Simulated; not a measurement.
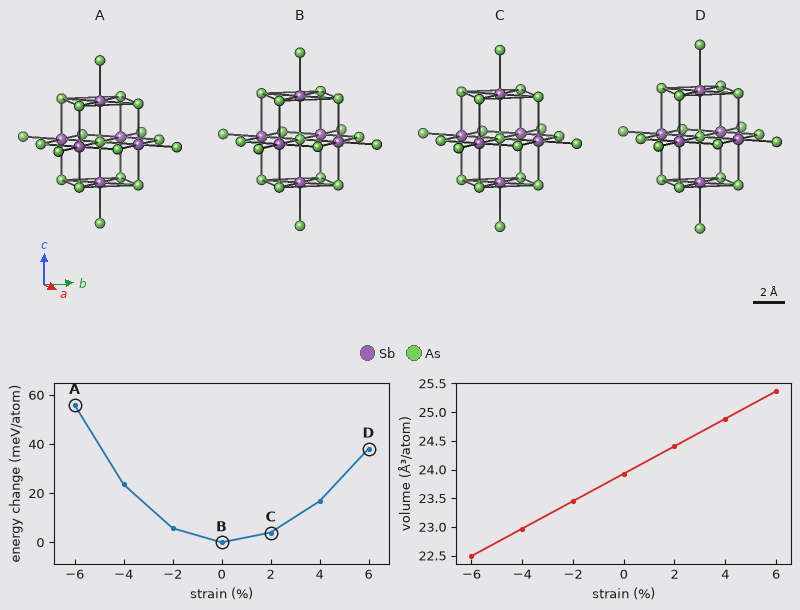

Members of a series of calculations on a crystal of SbAs (set up in Fm-3m), marked on the first curve. The picture is a ball-and-stick view of the cell of the calculation, seen slightly off an axis.

These are results of DFT PBEsol, scalar-relativistic, plane waves, PAW, not measurements. Settings: plane-wave cutoff 420 eV; k-point mesh 10 × 10 × 8; occupations gaussian; smearing width 0.1 eV; no spin polarisation.

Question: Which kind of strain is it, and how does the structure respond?

Answer: Strain along c alone, the other axes held, atoms relaxed. A (strain −6.0 %): energy change 55.9 meV/atom, volume 22.49 Å³ per atom. B (strain 0.0 %): energy change 0.0 meV/atom, volume 23.93 Å³ per atom. C (strain 2.0 %): energy change 4.0 meV/atom, volume 24.41 Å³ per atom. D (strain 6.0 %): energy change 38.1 meV/atom, volume 25.36 Å³ per atom. The rest compares A with D. The volume changes by +12.8 %, with a = b unchanged at 4.075 Å, c 5.417 → 6.109 Å (+12.8 %). Among the bonded contacts that change: As–Sb 2.709 → 3.055 Å.

Run times: 7 of the runs behind this (PBEsol single point; inputs of 4 atoms) took 15 to 20 s of wall time each (median 16 s), on one thread (processor not recorded). The program was a development build.
